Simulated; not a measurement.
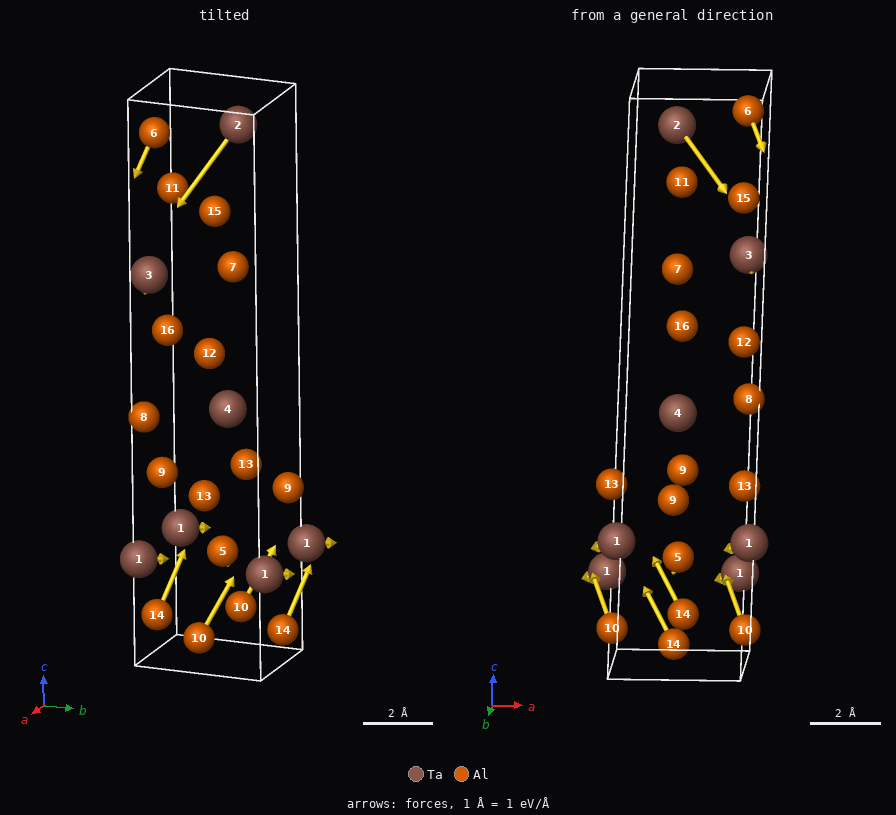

View slightly off an axis and from a general direction, drawn as a spheres-only model. The edges of the simulation cell are marked. The arrows are the computed forces on the atoms.

System: TaAl$_{3}$. Electronic-structure method: unnamed code, DFT PBE, scalar-relativistic, plane waves, PAW. Parameters: a cutoff energy of 420 eV, a 12×12×3 grid in reciprocal space, Gaussian smearing of 0.15 eV, no spin polarisation.

**Judging by the arrows, is the geometry relaxed?**

No. The atoms still feel forces of up to about 2.5 eV/Å, far above a usual threshold of 0.01 to 0.03 eV/Å.

**Where is the maximum force, and how large is it?**

Ta2, about 2.5 eV/Å.

The cell started as a measured structure from the Crystallography Open Database. The cell was then strained or its atoms displaced on purpose. It went into a calculation with the program.

Time and hardware: the PBE single point behind this (16 atoms in its input) took 2.3 min on 2 threads of Arm Neoverse V1, with a peak memory of 1.4 GiB. The host was shared with other jobs. The program was a development build.
